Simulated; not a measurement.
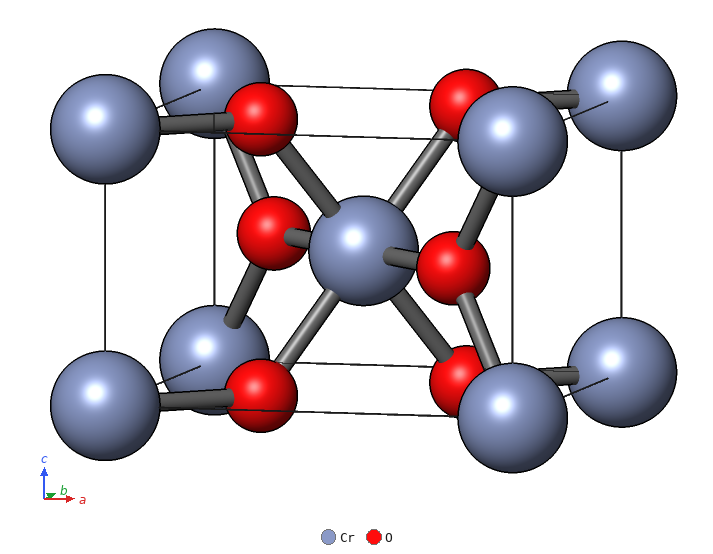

View slightly off an axis, drawn as a ball-and-stick model. The frame is the conventional unit cell; atoms at its boundary are shown with their periodic copies. Cell: a = 4.42 Å, b = 4.42 Å, c = 2.92 Å, α = 90.00°, β = 90.00°, γ = 90.00°.

The initial geometry was a structure as deposited in the Crystallography Open Database. Earlier steps of the study may have refined or changed the cell and positions. A calculation with the program used it as input.

**State composition, symmetry and coordination.**

The formula is CrO₂. The symmetry is that of P4_2/mnm (No. 136), on a primitive tetragonal lattice. The arrangement is known as rutile. The cell comprises 2 formula units: 2 Cr, 4 O. Cr is coordinated by six O in a distorted octahedral arrangement at about 1.9 Å. O is surrounded by three Cr at about 1.9 Å. Some metal-metal contacts may not be counted. The bonds build a three-dimensional framework.

Computed with DFT PBE, scalar-relativistic, plane waves, PAW. Settings: wavefunction cutoff 420 eV, k-points on an 8×8×12 grid, Gaussian smearing of 0.1 eV, collinear spins.

**Which atoms carry magnetic moments in this run, and how do they order?**

The state reached is ferromagnetic. Sizes: Cr 1.7 μB; net moment 4.0 μB in the run's cell of 6 atoms.

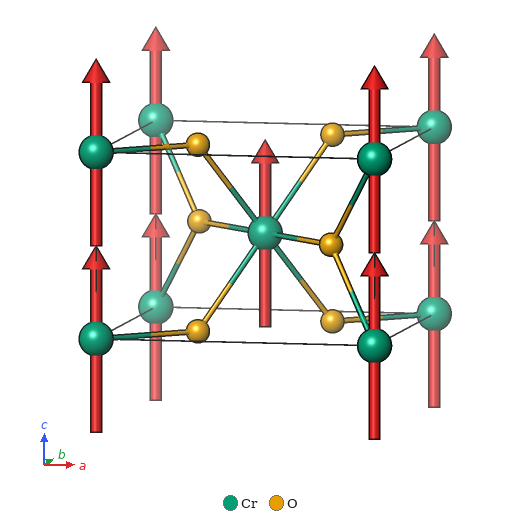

Site moments above 0.25 μB as arrows, small induced ones on non-metal atoms left out (red along the largest or up, blue against, purple across). The run's cell of 6 atoms is drawn.

**Metal or not?**

No gap: in this calculation bands cross the Fermi level.

**Has the structure come to rest?**

No. The largest force is 0.28 eV/Å, on O. The pressure is 2.4 GPa, so the cell would expand.

The PBE single point behind this (6 atoms in its input) took 22 s (wall time) on one thread of Intel Xeon Platinum 8488C (Sapphire Rapids). Launch command: `dft run input.yaml --threads 1 --pin off --max-ram 2560MiB --backend cpu --events-out ev --progress --plain --runs-dir out`. The host was shared with other jobs. The program was a development build.
